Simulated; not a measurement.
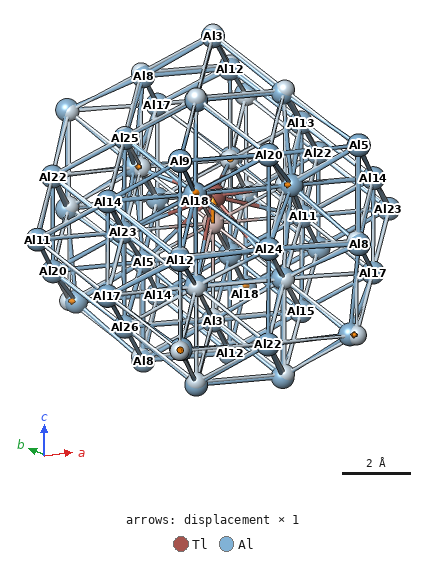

A relaxation of a defect cell of composition Al25Tl. The starting structure is drawn faded, the final one solid; orange arrows show the displacements, at their true length.

The picture is a ball-and-stick view of the atoms within 5.8 Å of the atom that moves most (axes of the conventional cell (2 times the calculation's cell) (origin shifted)), seen slightly off an axis. Lengths and directions refer to the drawn axes.

Case: Tl on a Al site beside a Al vacancy, charge +0, atoms relaxed.

The calculation used DFT PBE, scalar-relativistic, plane waves, PAW. Set-up: plane-wave cutoff 420 eV; k-point mesh 3 × 3 × 3; occupations gaussian; smearing width 0.1 eV; no spin polarisation; atoms relaxed in a fixed cell; force threshold 0.02 eV/Å; at most 60 steps.

Which element moves most?

Answer. Thallium: up to 0.82 Å, against 0.24 Å for aluminium.

What did the optimiser do to the structure, and how much energy did it gain?

Answer. The energy falls by 0.506 eV per cell of the calculation in 7 accepted moves (8 points after the start). Largest force component: 0.67 eV/Å at the start, 0.0034 eV/Å at the end. The line search rejected the trial step at point 6 of the run, counted from 0. The Tl atom moves most: 0.82 Å along +c. Largest moves by element: Tl 0.82 Å, Al 0.24 Å. The cell stays as it was. Some distances before and after: Al–Tl 2.858 → 3.755 Å, Al–Tl 2.858 → 3.259 Å, Al–Al 2.858 → 3.121 Å, Al–Tl 2.858 → 3.028 Å.

A run of the PBE relaxation behind this (26 atoms in its input) took 31 s of wall time on 4 threads of Intel Xeon 6975P-C (Granite Rapids), with a peak memory of 1.1 GiB. Launch command: `dft run input.yaml --threads 4 --pin off --max-ram 8192MiB --backend cpu --events-out ev --progress --plain --runs-dir out`. The host was shared, and the program was a development build.
